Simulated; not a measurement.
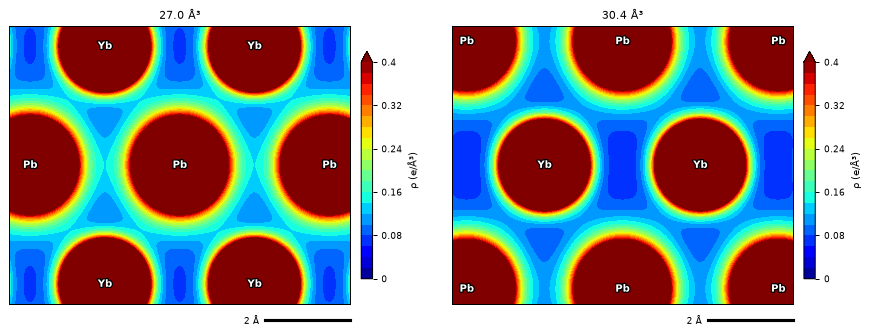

YbPb. The valence charge density (pseudo) of cells scaled evenly to different volumes (given per atom above each panel), on the (101̄) plane of each (indices in the axes of the cell below), at one length scale and on one colour scale.

No Hubbard U on the f states and no spin–orbit coupling; the program warned that a starting moment wasn't kept; spin-polarised, but the moments vanished.

All numbers below come from Kohn-Sham DFT of a periodic cell, PBE, built-in PAW.

In a PAW calculation such maps are meaningful between the atoms, not at the nuclei.

The largest cell:

```
Pb Yb
1.0
     3.66616    0.00000    0.00000
     0.00000    3.66616    0.00000
     0.00000    0.00000    4.53014
Pb Yb
1 1
Direct
  0.00000 0.00000 0.00000
  0.50000 0.50000 0.50000
```

| volume (Å³/atom) | Yb–Pb contact in the plane (Å) | ρ at its midpoint (e/Å³) | pressure (GPa) | 
| --- | --- | --- | --- |
| 27.00 | 3.307 | 0.149 | 4.2 | 
| 29.87 | 3.421 | ? | ? | 
| 30.44 | 3.443 | 0.123 | −1.1 | 

Q: Estimate the missing row, and compare with the calculation.

A: Over the known rows ln ρ falls by 1.41 per Å of Yb–Pb distance (the line through the two), which gives 0.127 e/Å³ at 3.421 Å; the calculation gives 0.127 e/Å³. For the pressure, a straight line in volume between the neighbouring rows gives −0.2 GPa; the calculation gives −0.4.

Time and hardware: 3 timed runs behind this (PBE single point; inputs of 2 atoms) took 6.7 to 9.2 s of wall time each, on 2 threads of Intel Xeon at 2.7 GHz. Launch command: `dft run input.yaml --threads 2 --pin off --max-ram 5120MiB --backend cpu --events-out ev --progress --plain --runs-dir out`. The hosts were shared with other jobs. The program was a development build.
